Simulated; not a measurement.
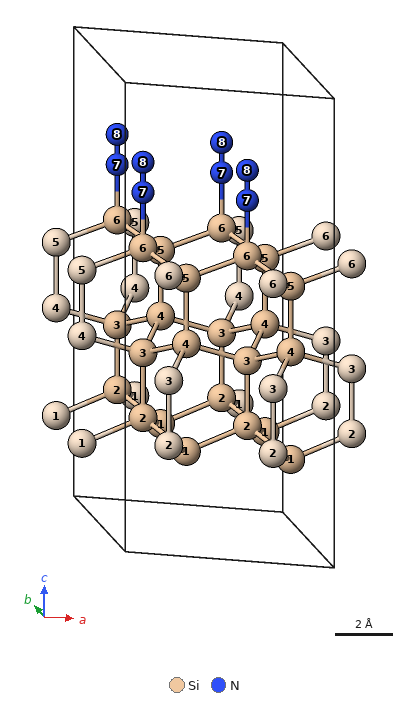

Fig. 1: The structure as given in the input (ball-and-stick view of the 2 × 2 repeat of the cell, with the vacuum cut short, seen slightly off an axis; neighbours outside the cell are drawn fainter; atoms are numbered from 1 in the order of the input). An atom can appear more than once, as a periodic image. Near neighbours in the periodic cell (some may lie outside the picture): Si has 3 Si at 2.35 Å; Si has 4 Si at 2.31 to 2.39 Å; Si has 1 N at 2.02 Å and 3 Si at 2.31 Å; N has 1 N at 1.10 Å and 1 Si at 2.02 Å; N has 1 N at 1.10 Å.

**Si$_{3}$N: geometry relaxation (part 1 of 2)**

- system: Si$_{3}$N (slab, 8 atoms in the cell)
- method: DFT PBEsol, scalar-relativistic, plane waves, PAW, no spin polarisation

The structure derives from a Materials Project entry. The input holds or restrains some coordinates. It belongs to a series of runs on one base structure; here: N2 put at a top Si site. Figures and captions count atoms from 1; the log counts them from 0 in places.

The program's output
```
Engine: dft, x86_64-unknown-linux-gnu
Pseudopotentials: kind: paw
Pseudopotential: Si, paw, valence charge 4, recommended cutoff 420 eV (normal), Si.paw
Pseudopotential: N, paw, valence charge 5, recommended cutoff 420 eV (normal), N.paw
Functional definition: PBEsol
  exchange = pbesol_x
  correlation = pbesol_c
Crystal: 8 atoms, lattice volume = 344.885 Å³
Basis set: ecut = 420 eV, 6739 PW (Γ), exchange–correlation on 54×54×384 points (8 copies of the dense FFT grid, shifted against one another)
Bands: 25, of which v1, the nominal top of the filled ones, is band 17 counted from 1 (16 counted from 0)
Symmetry: 6 space group operations
Space group: P3m1 (ITA 156), of the structure as read, at distance tolerance 7.0e-5 Å
k-points: 12 of 81 (time reversal used)
Non-local potential: Si, projectors of the file, l = 0: 2, l = 1: 2, l = 2: 2
Non-local potential: N, projectors of the file, l = 0: 2, l = 1: 2, l = 2: 1
PAW form: soft (Blöchl's): semilocal exchange-correlation on the pseudo side does not see the compensation charge
PAW frozen core: Si, regenerated for the run's functional, and the local potential with it (the file was generated under x = pbe(κ = 0.804, μ = 0.2195149727645171), c = pbe(β = 0.06672455060314922))
PAW frozen core: N, regenerated for the run's functional, and the local potential with it (the file was generated under x = pbe(κ = 0.804, μ = 0.2195149727645171), c = pbe(β = 0.06672455060314922))
PAW one-centre angular grid: Si, 110 points (default); XC on 64 Gauss nodes
PAW one-centre angular grid: N, 110 points (default); XC on 64 Gauss nodes
Initial density: superposition of atomic densities (neutral atoms: chi_scale 0, normalization atom), corrected by the library's trained network
Initial wavefunctions: pseudopotential atomic-orbital guess
Functional: x = pbesol(κ = 0.804, μ = 0.12345679012345678), c = pbesol(β = 0.046)
SCF iter   1: F=—  HF=-4483.206663 eV  |F-HF|=—  |Δ(HF+E_count)|=         —  Δρ=1.12e-2  dr2=6.60e0  ethr=1.77e-3  p=-0.038 e·Å  D=-1.99e-2 V/Å  ΔV_dip=0.54 eV  dr2_dipole=4.06e0  V_vac-E_F(+/−)=5.63/5.09 eV  ⟨swp⟩=10.1  Hψ=2130  notcnv=0
efield: sawtooth ramp at fractional position 0.9779 (placed from the atoms, in the widest stretch of the axis that holds none; the zero of the levels goes with the place), width 0.0400; the density the first Hamiltonian is built on has a dipole p = -0.038 e·Å; the dipole correction subtracts the counter field D = -1.99e-2 V/Å, which shifts the + side's vacuum level by +0.54 eV against the − side's; the planar-averaged density in the ramp window peaks in size at 1.5e-5 e/Å³
preconditioner: auto → LDOS  [metal: Δε(μ)=0.020 eV  Ē_g=8.162 eV  σ=0.050 eV  W_gap=0.22  n_scr=16 (ndim 8)  ℏωp=11.3 eV  f_vac=0.509  D(μ)=4.18/eV (n_scr^D=12)  β→1.0]
SCF iter   2: F=—  HF=-4486.336592 eV  |F-HF|=—  |Δ(HF+E_count)|=    3.13e0  Δρ=6.43e-2  dr2=1.94e2  ethr=1.77e-3  p=0.292 e·Å  D=1.53e-1 V/Å  ΔV_dip=-4.17 eV  dr2_dipole=1.12e2  V_vac-E_F(+/−)=2.33/6.50 eV  ⟨swp⟩=4.7  Hψ=779  notcnv=0  defer=40  recentre
SCF iter   3: F=—  HF=-4483.028386 eV  |F-HF|=—  |Δ(HF+E_count)|=    3.31e0  Δρ=9.15e-3  dr2=4.11e0  ethr=1.77e-3  p=0.007 e·Å  D=3.69e-3 V/Å  ΔV_dip=-0.10 eV  dr2_dipole=2.32e0  V_vac-E_F(+/−)=5.14/5.24 eV  ⟨swp⟩=4.0  Hψ=760  notcnv=0  defer=20
SCF iter   4: F=—  HF=-4482.803217 eV  |F-HF|=—  |Δ(HF+E_count)|=   2.25e-1  Δρ=5.95e-3  dr2=1.63e0  ethr=1.77e-3  p=0.072 e·Å  D=3.76e-2 V/Å  ΔV_dip=-1.02 eV  dr2_dipole=8.79e-1  V_vac-E_F(+/−)=4.27/5.29 eV  ⟨swp⟩=2.2  Hψ=424  notcnv=0  defer=18
SCF iter   5: F=—  HF=-4482.750040 eV  |F-HF|=—  |Δ(HF+E_count)|=   5.32e-2  Δρ=3.31e-3  dr2=4.57e-1  ethr=1.77e-3  p=0.087 e·Å  D=4.54e-2 V/Å  ΔV_dip=-1.24 eV  dr2_dipole=2.38e-1  V_vac-E_F(+/−)=4.03/5.27 eV  ⟨swp⟩=1.3  Hψ=348  notcnv=0  defer=18
SCF iter   6: F=—  HF=-4482.738510 eV  |F-HF|=—  |Δ(HF+E_count)|=   1.15e-2  Δρ=9.47e-4  dr2=6.90e-2  ethr=1.35e-3  p=0.097 e·Å  D=5.07e-2 V/Å  ΔV_dip=-1.38 eV  dr2_dipole=4.51e-2  V_vac-E_F(+/−)=3.86/5.24 eV  ⟨swp⟩=1.2  Hψ=305  notcnv=0  defer=23
SCF iter   7: F=—  HF=-4482.740152 eV  |F-HF|=—  |Δ(HF+E_count)|=   1.64e-3  Δρ=1.61e-3  dr2=1.59e-1  ethr=2.03e-4  p=0.095 e·Å  D=4.97e-2 V/Å  ΔV_dip=-1.35 eV  dr2_dipole=9.47e-2  V_vac-E_F(+/−)=3.84/5.20 eV  ⟨swp⟩=2.2  Hψ=393  notcnv=0  defer=28
SCF iter   8: F=—  HF=-4482.737783 eV  |F-HF|=—  |Δ(HF+E_count)|=   2.37e-3  Δρ=2.76e-4  dr2=3.64e-4  ethr=2.03e-4  p=0.090 e·Å  D=4.75e-2 V/Å  ΔV_dip=-1.29 eV  dr2_dipole=6.68e-5  V_vac-E_F(+/−)=3.89/5.18 eV  ⟨swp⟩=1.0  Hψ=272  notcnv=0  defer=28
SCF iter   9: F=—  HF=-4482.738037 eV  |F-HF|=—  |Δ(HF+E_count)|=   2.54e-4  Δρ=3.61e-4  dr2=9.07e-3  ethr=1.07e-6  p=0.093 e·Å  D=4.86e-2 V/Å  ΔV_dip=-1.32 eV  dr2_dipole=5.76e-3  V_vac-E_F(+/−)=3.88/5.20 eV  ⟨swp⟩=2.4  Hψ=455  notcnv=0  defer=28
SCF iter  10: F=—  HF=-4482.737910 eV  |F-HF|=—  |Δ(HF+E_count)|=   1.27e-4  Δρ=9.79e-5  dr2=3.57e-4  ethr=1.07e-6  p=0.091 e·Å  D=4.75e-2 V/Å  ΔV_dip=-1.29 eV  dr2_dipole=2.06e-4  V_vac-E_F(+/−)=3.89/5.19 eV  ⟨swp⟩=1.2  Hψ=276  notcnv=0  defer=28
SCF iter  11: F=—  HF=-4482.737905 eV  |F-HF|=—  |Δ(HF+E_count)|=   5.53e-6  Δρ=3.05e-5  dr2=5.43e-5  ethr=1.05e-6  p=0.091 e·Å  D=4.76e-2 V/Å  ΔV_dip=-1.30 eV  dr2_dipole=3.46e-5  V_vac-E_F(+/−)=3.89/5.19 eV  ⟨swp⟩=1.0  Hψ=272  notcnv=0  defer=28
SCF iter  12: F=-4482.737904 eV  HF=-4482.737905 eV  |F-HF|=6.77e-7  |Δ(HF+E_count)|=   1.40e-7  Δρ=7.44e-6  dr2=6.62e-7  ethr=6.62e-8  p=0.091 e·Å  D=4.75e-2 V/Å  ΔV_dip=-1.29 eV  dr2_dipole=2.77e-7  V_vac-E_F(+/−)=3.89/5.19 eV  ⟨swp⟩=21.7  Hψ=3017  notcnv=0
SCF 1 converged in 12 iterations: F = -4482.737904 eV  dr2 = 6.62e-7
  greatest PAW one-centre occupation: 0.853 electrons in one spin orbital (limit 2), on the N atom at site 7 (counted from 0), in its partial waves of l = 0
relax step   1: F+E_penalty+E_count = -4482.73790415 eV  Δ(F+E_penalty+E_count) = +0.000e0 eV  max|allowed force component| = 3.808e0 eV/Å  Δτ_max = 0.0000 Å  (12 SCF iters, dr2 threshold 2.25e-5 eV, accepted)
Initial density: handed on by an earlier stage of this run
Initial wavefunctions: those handed on with the density
iter 1 solved again at ethr=2.82e-3 eV; its pass at ethr=3.10e-3 eV (dr2=9.59e-1 eV) is discarded
SCF iter   1: F=—  HF=-4482.814617 eV  |F-HF|=—  |Δ(HF+E_count)|=         —  Δρ=5.13e-3  dr2=9.90e-1  ethr=2.82e-3  p=0.091 e·Å  D=4.75e-2 V/Å  ΔV_dip=-1.29 eV  dr2_dipole=6.19e-1  V_vac-E_F(+/−)=3.94/5.23 eV  ⟨swp⟩=1.0  Hψ=1162  notcnv=0  defer=22
efield: sawtooth ramp at fractional position 0.9779 (handed on by an earlier solve), width 0.0400; the density the first Hamiltonian is built on has a dipole p = 0.091 e·Å; the dipole correction subtracts the counter field D = 4.75e-2 V/Å, which shifts the + side's vacuum level by -1.29 eV against the − side's; the planar-averaged density in the ramp window peaks in size at 1.8e-7 e/Å³
preconditioner: auto → LDOS  [insulator: Δε(μ)=0.071 eV  Ē_g=8.079 eV  σ=0.050 eV  W_gap=0.55  n_scr=16 (ndim 8)  ℏωp=11.3 eV  f_vac=0.510  D(μ)=7.47/eV (n_scr^D=46)  ε∞_Penn≈3.0  β→1.0]
SCF iter   2: F=—  HF=-4482.793536 eV  |F-HF|=—  |Δ(HF+E_count)|=   2.11e-2  Δρ=1.28e-3  dr2=2.37e-2  ethr=2.82e-3  p=0.078 e·Å  D=4.08e-2 V/Å  ΔV_dip=-1.11 eV  dr2_dipole=1.31e-2  V_vac-E_F(+/−)=4.09/5.20 eV  ⟨swp⟩=1.5  Hψ=282  notcnv=0  defer=22
SCF iter   3: F=—  HF=-4482.795066 eV  |F-HF|=—  |Δ(HF+E_count)|=   1.53e-3  Δρ=3.55e-4  dr2=1.62e-3  ethr=6.96e-5  p=0.075 e·Å  D=3.94e-2 V/Å  ΔV_dip=-1.07 eV  dr2_dipole=5.07e-5  V_vac-E_F(+/−)=4.11/5.19 eV  ⟨swp⟩=2.1  Hψ=318  notcnv=0  defer=25
SCF iter   4: F=—  HF=-4482.795059 eV  |F-HF|=—  |Δ(HF+E_count)|=   7.02e-6  Δρ=1.36e-4  dr2=2.07e-4  ethr=4.75e-6  p=0.073 e·Å  D=3.86e-2 V/Å  ΔV_dip=-1.05 eV  dr2_dipole=9.20e-6  V_vac-E_F(+/−)=4.13/5.18 eV  ⟨swp⟩=2.0  Hψ=385  notcnv=0  defer=25
SCF iter   5: F=-4482.795026 eV  HF=-4482.795072 eV  |F-HF|=4.56e-5  |Δ(HF+E_count)|=   1.27e-5  Δρ=6.11e-5  dr2=5.88e-5  ethr=2.94e-7  p=0.073 e·Å  D=3.81e-2 V/Å  ΔV_dip=-1.04 eV  dr2_dipole=6.06e-7  V_vac-E_F(+/−)=4.14/5.18 eV  ⟨swp⟩=19.2  Hψ=3218  notcnv=0
SCF 2 converged in 5 iterations: F = -4482.795026 eV  dr2 = 5.88e-5
  greatest PAW one-centre occupation: 0.851 electrons in one spin orbital (limit 2), on the N atom at site 7 (counted from 0), in its partial waves of l = 0
relax step   2: F+E_penalty+E_count = -4482.79502607 eV  Δ(F+E_penalty+E_count) = -5.712e-2 eV  max|allowed force component| = 8.021e-1 eV/Å  Δτ_max = 0.0314 Å  (5 SCF iters, dr2 threshold 1.00e-4 eV, accepted)
SCF iter   1: F=—  HF=-4483.103124 eV  |F-HF|=—  |Δ(HF+E_count)|=         —  Δρ=2.40e-2  dr2=1.19e1  ethr=3.10e-3  p=0.073 e·Å  D=3.81e-2 V/Å  ΔV_dip=-1.04 eV  dr2_dipole=6.86e0  V_vac-E_F(+/−)=4.27/5.31 eV  ⟨swp⟩=4.2  Hψ=1117  notcnv=0  defer=2
efield: sawtooth ramp at fractional position 0.9779 (handed on by an earlier solve), width 0.0400; the density the first Hamiltonian is built on has a dipole p = 0.073 e·Å; the dipole correction subtracts the counter field D = 3.81e-2 V/Å, which shifts the + side's vacuum level by -1.04 eV against the − side's; the planar-averaged density in the ramp window peaks in size at 5.5e-7 e/Å³
preconditioner: auto → LDOS  [metal: Δε(μ)=0.025 eV  Ē_g=8.226 eV  σ=0.050 eV  W_gap=0.28  n_scr=16 (ndim 8)  ℏωp=11.3 eV  f_vac=0.517  D(μ)=9.94/eV (n_scr^D=84)  β→1.0]
SCF iter   2: F=—  HF=-4482.857681 eV  |F-HF|=—  |Δ(HF+E_count)|=   2.45e-1  Δρ=5.27e-3  dr2=6.29e-1  ethr=3.10e-3  p=0.045 e·Å  D=2.37e-2 V/Å  ΔV_dip=-0.64 eV  dr2_dipole=3.39e-1  V_vac-E_F(+/−)=4.50/5.15 eV  ⟨swp⟩=2.0  Hψ=656  notcnv=0  defer=11
SCF iter   3: F=—  HF=-4482.873118 eV  |F-HF|=—  |Δ(HF+E_count)|=   1.54e-2  Δρ=1.96e-3  dr2=4.85e-2  ethr=1.85e-3  p=0.040 e·Å  D=2.12e-2 V/Å  ΔV_dip=-0.58 eV  dr2_dipole=1.17e-2  V_vac-E_F(+/−)=4.55/5.13 eV  ⟨swp⟩=1.8  Hψ=286  notcnv=0  defer=20
SCF iter   4: F=—  HF=-4482.872130 eV  |F-HF|=—  |Δ(HF+E_count)|=   9.88e-4  Δρ=8.44e-4  dr2=5.97e-3  ethr=1.43e-4  p=0.038 e·Å  D=2.02e-2 V/Å  ΔV_dip=-0.55 eV  dr2_dipole=1.05e-3  V_vac-E_F(+/−)=4.58/5.13 eV  ⟨swp⟩=1.8  Hψ=290  notcnv=0  defer=27
SCF iter   5: F=—  HF=-4482.872077 eV  |F-HF|=—  |Δ(HF+E_count)|=   5.31e-5  Δρ=4.30e-4  dr2=1.48e-3  ethr=1.76e-5  p=0.039 e·Å  D=2.04e-2 V/Å  ΔV_dip=-0.56 eV  dr2_dipole=7.11e-5  V_vac-E_F(+/−)=4.58/5.13 eV  ⟨swp⟩=2.0  Hψ=380  notcnv=0  defer=27
SCF iter   6: F=—  HF=-4482.872104 eV  |F-HF|=—  |Δ(HF+E_count)|=   2.68e-5  Δρ=1.72e-4  dr2=2.81e-4  ethr=4.34e-6  p=0.039 e·Å  D=2.07e-2 V/Å  ΔV_dip=-0.56 eV  dr2_dipole=1.19e-4  V_vac-E_F(+/−)=4.58/5.14 eV  ⟨swp⟩=2.0  Hψ=379  notcnv=0  defer=27
SCF iter   7: F=—  HF=-4482.872092 eV  |F-HF|=—  |Δ(HF+E_count)|=   1.27e-5  Δρ=5.84e-5  dr2=4.20e-5  ethr=8.28e-7  p=0.040 e·Å  D=2.10e-2 V/Å  ΔV_dip=-0.57 eV  dr2_dipole=3.90e-6  V_vac-E_F(+/−)=4.57/5.14 eV  ⟨swp⟩=1.2  Hψ=325  notcnv=0  defer=27
SCF iter   8: F=-4482.872087 eV  HF=-4482.872090 eV  |F-HF|=2.98e-6  |Δ(HF+E_count)|=   1.52e-6  Δρ=2.06e-5  dr2=5.42e-6  ethr=1.18e-7  p=0.040 e·Å  D=2.12e-2 V/Å  ΔV_dip=-0.58 eV  dr2_dipole=2.83e-7  V_vac-E_F(+/−)=4.57/5.14 eV  ⟨swp⟩=20.7  Hψ=3095  notcnv=0
SCF 3 converged in 8 iterations: F = -4482.872087 eV  dr2 = 5.42e-6
  Residual-converged pass: ⟨swp⟩=1.1  Hψ=349  notcnv=0  max |occ|·‖R‖ = 7.0e-9 eV (tolerance 1.0e-8 eV)  dr2=5.42e-6  dr2_onsite=3.67e-8  max |Δocc| = 9.6e-10
  greatest PAW one-centre occupation: 0.848 electrons in one spin orbital (limit 2), on the N atom at site 7 (counted from 0), in its partial waves of l = 0
relax step   3: F+E_penalty+E_count = -4482.87208703 eV  Δ(F+E_penalty+E_count) = -7.706e-2 eV  max|allowed force component| = 6.933e-1 eV/Å  Δτ_max = 0.1893 Å  (8 SCF iters, dr2 threshold 4.02e-5 eV, accepted)
iter 1 solved again at ethr=1.62e-3 eV; its pass at ethr=3.10e-3 eV (dr2=5.51e-1 eV) is discarded
SCF iter   1: F=—  HF=-4482.898630 eV  |F-HF|=—  |Δ(HF+E_count)|=         —  Δρ=7.95e-3  dr2=5.50e-1  ethr=1.62e-3  p=0.040 e·Å  D=2.12e-2 V/Å  ΔV_dip=-0.58 eV  dr2_dipole=2.99e-1  V_vac-E_F(+/−)=4.55/5.12 eV  ⟨swp⟩=1.0  Hψ=1356  notcnv=0  defer=7
efield: sawtooth ramp at fractional position 0.9779 (handed on by an earlier solve), width 0.0400; the density the first Hamiltonian is built on has a dipole p = 0.040 e·Å; the dipole correction subtracts the counter field D = 2.12e-2 V/Å, which shifts the + side's vacuum level by -0.58 eV against the − side's; the planar-averaged density in the ramp window peaks in size at 6.6e-7 e/Å³
preconditioner: auto → LDOS  [metal: Δε(μ)=0.021 eV  Ē_g=8.159 eV  σ=0.050 eV  W_gap=0.23  n_scr=16 (ndim 8)  ℏωp=11.3 eV  f_vac=0.513  D(μ)=5.93/eV (n_scr^D=14)  β→1.0]
SCF iter   2: F=—  HF=-4482.881522 eV  |F-HF|=—  |Δ(HF+E_count)|=   1.71e-2  Δρ=2.00e-3  dr2=7.25e-2  ethr=1.62e-3  p=0.047 e·Å  D=2.45e-2 V/Å  ΔV_dip=-0.67 eV  dr2_dipole=3.97e-2  V_vac-E_F(+/−)=4.49/5.15 eV  ⟨swp⟩=1.0  Hψ=273  notcnv=0  defer=7
SCF iter   3: F=—  HF=-4482.881685 eV  |F-HF|=—  |Δ(HF+E_count)|=   1.63e-4  Δρ=3.54e-4  dr2=6.13e-4  ethr=2.13e-4  p=0.044 e·Å  D=2.33e-2 V/Å  ΔV_dip=-0.63 eV  dr2_dipole=2.46e-4  V_vac-E_F(+/−)=4.51/5.15 eV  ⟨swp⟩=1.3  Hψ=277  notcnv=0  defer=18
SCF iter   4: F=—  HF=-4482.881644 eV  |F-HF|=—  |Δ(HF+E_count)|=   4.10e-5  Δρ=2.00e-4  dr2=1.95e-4  ethr=1.80e-6  p=0.044 e·Å  D=2.32e-2 V/Å  ΔV_dip=-0.63 eV  dr2_dipole=1.52e-5  V_vac-E_F(+/−)=4.52/5.15 eV  ⟨swp⟩=2.0  Hψ=435  notcnv=0  defer=18
SCF iter   5: F=—  HF=-4482.881622 eV  |F-HF|=—  |Δ(HF+E_count)|=   2.18e-5  Δρ=9.86e-5  dr2=7.42e-5  ethr=5.73e-7  p=0.044 e·Å  D=2.33e-2 V/Å  ΔV_dip=-0.63 eV  dr2_dipole=3.39e-8  V_vac-E_F(+/−)=4.52/5.16 eV  ⟨swp⟩=1.5  Hψ=283  notcnv=0  defer=18
SCF iter   6: F=-4482.881622 eV  HF=-4482.881626 eV  |F-HF|=4.31e-6  |Δ(HF+E_count)|=   3.91e-6  Δρ=3.49e-5  dr2=9.57e-6  ethr=8.84e-8  p=0.045 e·Å  D=2.34e-2 V/Å  ΔV_dip=-0.64 eV  dr2_dipole=2.07e-7  V_vac-E_F(+/−)=4.52/5.16 eV  ⟨swp⟩=19.2  Hψ=3364  notcnv=0
SCF 4 converged in 6 iterations: F = -4482.881622 eV  dr2 = 9.57e-6
relax step   4: F+E_penalty+E_count = -4482.88162159 eV  Δ(F+E_penalty+E_count) = -9.535e-3 eV  max|allowed force component| = 2.303e-1 eV/Å  Δτ_max = 0.0652 Å  (6 SCF iters, dr2 threshold 3.00e-5 eV, accepted)
SCF iter   1: F=—  HF=-4482.885116 eV  |F-HF|=—  |Δ(HF+E_count)|=         —  Δρ=1.95e-3  dr2=1.77e-1  ethr=1.50e-3  p=0.045 e·Å  D=2.34e-2 V/Å  ΔV_dip=-0.64 eV  dr2_dipole=1.06e-1  V_vac-E_F(+/−)=4.54/5.17 eV  ⟨swp⟩=2.8  Hψ=567  notcnv=0  defer=26
efield: sawtooth ramp at fractional position 0.9779 (handed on by an earlier solve), width 0.0400; the density the first Hamiltonian is built on has a dipole p = 0.045 e·Å; the dipole correction subtracts the counter field D = 2.34e-2 V/Å, which shifts the + side's vacuum level by -0.64 eV against the − side's; the planar-averaged density in the ramp window peaks in size at 5.9e-7 e/Å³
preconditioner: auto → LDOS  [metal: Δε(μ)=0.011 eV  Ē_g=8.164 eV  σ=0.050 eV  W_gap=0.13  n_scr=16 (ndim 8)  ℏωp=11.3 eV  f_vac=0.513  D(μ)=8.82/eV (n_scr^D=72)  β→1.0]
SCF iter   2: F=—  HF=-4482.883277 eV  |F-HF|=—  |Δ(HF+E_count)|=   1.84e-3  Δρ=4.20e-4  dr2=2.16e-3  ethr=5.19e-4  p=0.042 e·Å  D=2.19e-2 V/Å  ΔV_dip=-0.60 eV  dr2_dipole=8.93e-4  V_vac-E_F(+/−)=4.57/5.17 eV  ⟨swp⟩=1.0  Hψ=396  notcnv=0  defer=26
SCF iter   3: F=—  HF=-4482.884232 eV  |F-HF|=—  |Δ(HF+E_count)|=   9.55e-4  Δρ=1.73e-4  dr2=1.85e-4  ethr=6.35e-6  p=0.041 e·Å  D=2.17e-2 V/Å  ΔV_dip=-0.59 eV  dr2_dipole=4.27e-8  V_vac-E_F(+/−)=4.57/5.16 eV  ⟨swp⟩=2.7  Hψ=458  notcnv=0  defer=26
SCF iter   4: F=—  HF=-4482.884243 eV  |F-HF|=—  |Δ(HF+E_count)|=   1.10e-5  Δρ=8.35e-5  dr2=4.97e-5  ethr=5.44e-7  p=0.041 e·Å  D=2.17e-2 V/Å  ΔV_dip=-0.59 eV  dr2_dipole=2.12e-6  V_vac-E_F(+/−)=4.57/5.16 eV  ⟨swp⟩=2.7  Hψ=454  notcnv=0  defer=26
SCF iter   5: F=—  HF=-4482.884243 eV  |F-HF|=—  |Δ(HF+E_count)|=   8.27e-8  Δρ=4.41e-5  dr2=1.84e-5  ethr=1.46e-7  p=0.041 e·Å  D=2.17e-2 V/Å  ΔV_dip=-0.59 eV  dr2_dipole=4.51e-6  V_vac-E_F(+/−)=4.57/5.16 eV  ⟨swp⟩=1.1  Hψ=288  notcnv=0  defer=26
SCF iter   6: F=-4482.884253 eV  HF=-4482.884252 eV  |F-HF|=2.81e-7  |Δ(HF+E_count)|=   9.85e-6  Δρ=1.40e-5  dr2=1.90e-6  ethr=1.72e-8  p=0.041 e·Å  D=2.17e-2 V/Å  ΔV_dip=-0.59 eV  dr2_dipole=5.30e-7  V_vac-E_F(+/−)=4.57/5.16 eV  ⟨swp⟩=17.9  Hψ=2922  notcnv=0
SCF 5 converged in 6 iterations: F = -4482.884253 eV  dr2 = 1.90e-6
relax step   5: F+E_penalty+E_count = -4482.88425267 eV  Δ(F+E_penalty+E_count) = -2.631e-3 eV  max|allowed force component| = 2.222e-2 eV/Å  Δτ_max = 0.0264 Å  (6 SCF iters, dr2 threshold 5.85e-6 eV, accepted)
iter 1 solved again at ethr=5.69e-9 eV; its pass at ethr=3.10e-3 eV (dr2=1.93e-6 eV) is discarded
SCF iter   1: F=—  HF=-4482.884155 eV  |F-HF|=—  |Δ(HF+E_count)|=         —  Δρ=1.39e-5  dr2=1.93e-6  ethr=5.69e-9  p=0.041 e·Å  D=2.17e-2 V/Å  ΔV_dip=-0.59 eV  dr2_dipole=5.61e-7  V_vac-E_F(+/−)=4.57/5.16 eV  ⟨swp⟩=1.0  Hψ=888  notcnv=0
efield: sawtooth ramp at fractional position 0.9779 (handed on by an earlier solve), width 0.0400; the density the first Hamiltonian is built on has a dipole p = 0.041 e·Å; the dipole correction subtracts the counter field D = 2.17e-2 V/Å, which shifts the + side's vacuum level by -0.59 eV against the − side's; the planar-averaged density in the ramp window peaks in size at 5.8e-7 e/Å³
preconditioner: auto → LDOS  [metal: Δε(μ)=0.012 eV  Ē_g=8.163 eV  σ=0.050 eV  W_gap=0.13  n_scr=16 (ndim 8)  ℏωp=11.3 eV  f_vac=0.513  D(μ)=8.13/eV (n_scr^D=58)  β→1.0]
SCF iter   2: F=—  HF=-4482.884254 eV  |F-HF|=—  |Δ(HF+E_count)|=   9.89e-5  Δρ=8.43e-6  dr2=6.92e-7  ethr=5.68e-9  p=0.041 e·Å  D=2.18e-2 V/Å  ΔV_dip=-0.59 eV  dr2_dipole=8.19e-9  V_vac-E_F(+/−)=4.57/5.16 eV  ⟨swp⟩=2.0  Hψ=286  notcnv=0
SCF iter   3: F=—  HF=-4482.884254 eV  |F-HF|=—  |Δ(HF+E_count)|=   1.80e-7  Δρ=5.40e-6  dr2=3.68e-7  ethr=2.03e-9  p=0.041 e·Å  D=2.18e-2 V/Å  ΔV_dip=-0.59 eV  dr2_dipole=1.50e-7  V_vac-E_F(+/−)=4.57/5.16 eV  ⟨swp⟩=1.0  Hψ=274  notcnv=0
SCF iter   4: F=-4482.884255 eV  HF=-4482.884255 eV  |F-HF|=2.95e-8  |Δ(HF+E_count)|=   1.96e-7  Δρ=1.34e-6  dr2=2.55e-8  ethr=2.94e-10  p=0.042 e·Å  D=2.18e-2 V/Å  ΔV_dip=-0.59 eV  dr2_dipole=1.33e-8  V_vac-E_F(+/−)=4.57/5.16 eV  ⟨swp⟩=9.9  Hψ=2289  notcnv=0
SCF 6 converged in 4 iterations: F = -4482.884255 eV  dr2 = 2.55e-8
relax step   6: F+E_penalty+E_count = -4482.88425462 eV  Δ(F+E_penalty+E_count) = -1.951e-6 eV  max|allowed force component| = 2.136e-2 eV/Å  Δτ_max = 0.0000 Å  (4 SCF iters, accepted)
```

Cost: the PBEsol relaxation behind this (8 atoms in its input) took 29 s of wall time on one thread of AMD EPYC 9R45 (Zen 5), with a peak memory of 0.56 GiB. Launch command: `dft run input.yaml --threads 1 --pin off --max-ram 2560MiB --backend cpu --events-out ev --progress --plain --runs-dir out`. The host was shared, and the program was a development build.
